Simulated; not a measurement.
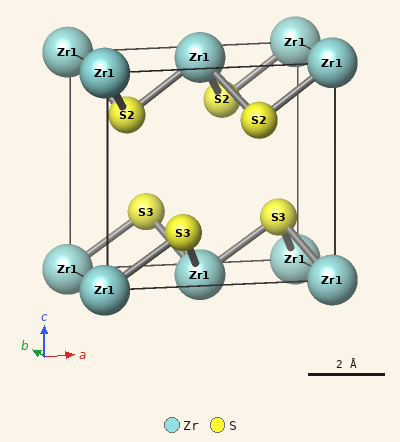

The input geometry of the first run (ball-and-stick view of the cell 2 times as large as that of the calculation, set on its symmetry axes, seen slightly off an axis; atoms are numbered from 1 in the order of the input). Near neighbours in the crystal (not all of them lie inside the picture): Zr has 6 S at 2.49 to 2.61 Å; S has 3 Zr at 2.49 to 2.61 Å.

# Mending a single-point calculation on ZrS₂

System: ZrS₂ (Cm, 3 atoms in the cell).
Method of the first run: DFT, PBE, dispersion d3bj, plane waves, PAW.

The structure derives from an entry of the Crystallography Open Database. Text and figures count atoms from 1; the logs count them from 0 in places.

**The input, the first run**
```yaml
crystal:
  lattice:
    - [3.6299990406, 0.0, 0.0]
    - [-1.8149995203, 3.1436713848, 0.0]
    - [0.0, 0.0, 5.85]
  atoms:
    - { symbol: Zr, position: [0.0119287277, 0.0238574554, 0.0] }
    - { symbol: S, position: [0.3333333333, 0.6666666667, 0.2492] }
    - { symbol: S, position: [0.6666666667, 0.3333333333, 0.7508] }
basis:
  ecutwfc: 420
kpoints:
  mp_grid: { grid: [12, 12, 6] }
hamiltonian:
  xc: pbe
  dispersion: d3bj
scf:
  occupations: { method: gaussian, width: 0.05 }
  convergence: { dr2_threshold: -1.0e-06 }
  max_iter: 75
output:
  forces: true
  eigenvalues: true
  stress: true
```

Launched with:
```bash
dft run input.yaml --threads 1 --pin off --max-ram 2560MiB --backend cpu --events-out ev --progress --plain --runs-dir out
```

Hardware: 1 thread of AMD EPYC (Zen 3), 189 GiB of memory available, shared host.

**Output (the first run)**
```
Error: invalid value for `scf.convergence.dr2_threshold`: must be finite and > 0; got -0.000001 eV
```

> What should be changed in this input?

A setting was made wrong on purpose: a threshold that can't be met (`scf.convergence.dr2_threshold`). The program refused the input: “invalid value for `scf.convergence.dr2_threshold`: must be finite and > 0; got -0.000001 eV”

A run of the same system that converges differs from this input as follows (lines with − go, lines with + come):
```diff
-  convergence: { dr2_threshold: -1.0e-06 }
-  max_iter: 75
```

**Output, shortened to warnings, some set-up lines, iterations and results (the second run)**
```
Basis set: ecut = 420 eV, 1303 PW (Γ), exchange–correlation on 50×50×80 points (8 copies of the dense FFT grid, shifted against one another)
Symmetry: 2 space group operations
k-points: 242 of 864 (time reversal used)
Initial density: superposition of atomic densities (neutral atoms: chi_scale 0, normalization atom), corrected by the library's trained network
[...]
SCF iter   1: F=—  HF=-5993.654344 eV  |F-HF|=—  |Δ(HF+E_count)|=         —  Δρ=1.37e-3  dr2=1.65e-3  ethr=1.77e-3  ⟨swp⟩=5.5  Hψ=21539  notcnv=0
SCF iter   2: F=—  HF=-5993.653461 eV  |F-HF|=—  |Δ(HF+E_count)|=   8.83e-4  Δρ=7.13e-4  dr2=3.27e-4  ethr=6.86e-6  ⟨swp⟩=2.1  Hψ=7786  notcnv=0
SCF iter   3: F=—  HF=-5993.653666 eV  |F-HF|=—  |Δ(HF+E_count)|=   2.06e-4  Δρ=1.58e-4  dr2=1.35e-5  ethr=1.36e-6  ⟨swp⟩=2.0  Hψ=5324  notcnv=0
SCF iter   4: F=—  HF=-5993.653775 eV  |F-HF|=—  |Δ(HF+E_count)|=   1.08e-4  Δρ=4.57e-5  dr2=1.86e-6  ethr=5.62e-8  ⟨swp⟩=2.2  Hψ=5661  notcnv=0
SCF iter   5: F=—  HF=-5993.653776 eV  |F-HF|=—  |Δ(HF+E_count)|=   1.46e-6  Δρ=1.06e-5  dr2=1.36e-7  ethr=7.75e-9  ⟨swp⟩=2.0  Hψ=5522  notcnv=0
SCF iter   6: F=-5993.653776 eV  HF=-5993.653776 eV  |F-HF|=6.94e-9  |Δ(HF+E_count)|=   1.17e-7  Δρ=3.96e-6  dr2=2.24e-8  ethr=4.17e-10  ⟨swp⟩=4.1  Hψ=13541  notcnv=0
SCF 1 converged in 6 iterations: F = -5993.653776 eV  dr2 = 2.24e-8
SCF converged after 6 iterations
Free energy (F): -5993.653776 eV
Harris-Foulkes:  -5993.653776 eV  (|F-HF|=6.94e-9)
Internal energy: -5993.653776 eV  (E = F + TS)
E sigma→0 (E₀):  -5993.653776 eV
Fermi energy:    7.786381 eV
--- Per-component energies (eV) ---
  E_band       = -158.940669
  E_kinetic    = 547.949971
  E_local      = -1280.655077  (includes V_loc(G=0)·N_el)
  E_nonlocal   = 134.740375
  E_hartree    = 447.947836
  E_xc         = -357.329340
  E_vxc        = -367.591072  (∫ρ·V_xc dr)
  E_paw        = -4153.908362  (= ΣΔE_a)
  E_vpaw       = -89.283923  (= ΣTr[D̂ρ^β])
  E_aug_tail   = 0.000026  (compensation charges beyond the density's cutoff)
  E_ewald      = -1331.333524
  E_disp       = -1.065682  (pairwise vdW)
  E_smearing   = -0.000000  (= −TS)
  E_closure    = -0.000000  (closes the sum)
  Σ components = -5993.653776   (vs F -5993.653776, Δ=0.00e0)
--- Forces (eV/Å), atoms counted from 1 ---
  atom   1  Zr     0.00000000    -0.28175709    -0.00689384
  atom   2  S      0.00000000     0.16964215     0.14976048
  atom   3  S      0.00000000     0.11211780    -0.14287794
  max |Σ_I F_I| component: 1.13e-5 eV/Å
--- Stress (GPa, compression-positive) ---
        0.578943       0.000000       0.000000
        0.000000       0.709354       0.209754
        0.000000       0.209754       0.107394
  P = ⅓ Tr σ = 0.4652 GPa (4.652 kbar)
```

**The two runs side by side**

```tsv
quantity	the first run	the second run
outcome	refused	converged
free energy per atom (eV)	–	−1997.8846
gap on the mesh (eV)	–	0.84
pressure (GPa)	–	0.47
volume per atom (Å³)	–	22.25
largest force (eV/Å)	–	0.282
SCF iterations	–	6
irreducible k-points	–	242
plane waves at Γ	–	1303
```
